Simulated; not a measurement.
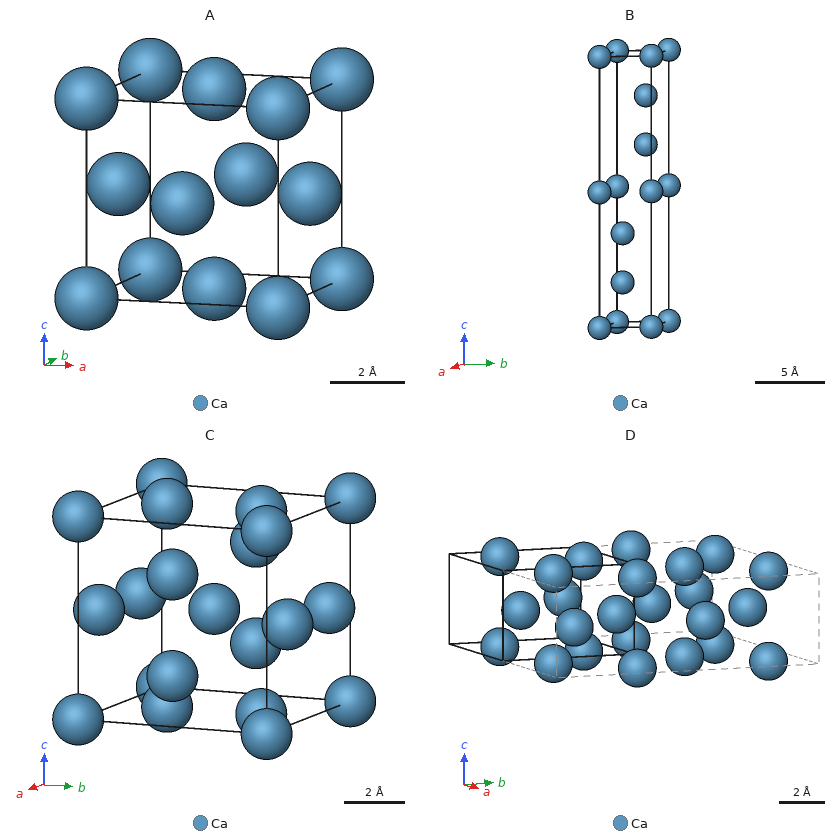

Four structures of Ca, each relaxed to rest (conventional cells in solid outline, small ones repeated, each panel with its own scale). Method: DFT PBE, scalar-relativistic, plane waves, PAW, without spin polarisation.

> Name the structure in each panel.

A: face-centred cubic (Cu type), Fm-3m; B: 6 atoms a cell on a primitive hexagonal lattice, P6_3/mmc; C: β-tungsten (A15) type, Pm-3n; D: 4 atoms a cell on a primitive tetragonal lattice, P4_2/mnm.

> Rank them by energy, lowest first.

A, then D (+14 meV/atom), C (+40 meV/atom) and B (+80 meV/atom), energies at zero smearing.

> Collect the results in a table.

| panel | structure | E − E(lowest) (meV/atom) | volume (Å³/atom) | gap (eV) |
| --- | --- | --- | --- | --- |
| A | Fm-3m | 0 | 42.2 | metal |
| D | P4_2/mnm | 14 | 42.2 | metal |
| C | Pm-3n | 40 | 42.5 | metal |
| B | P6_3/mmc | 80 | 42.9 | metal |

Some of these may be structure types tried for this composition rather than known phases, and the most stable form need not be among them. Gaps are taken on the k-mesh, the band path or extra points of each run.

Wall-clock times: PBE single point (6 atoms), 26 s on 4 threads; PBE cell relaxation (3 runs), 4.3 to 68 s each on one thread. They ran on Arm Neoverse V1 or Intel Xeon 6975P-C (Granite Rapids), where recorded. Each time covers all that its run computed. Some hosts were shared with other jobs. The program was a development build.
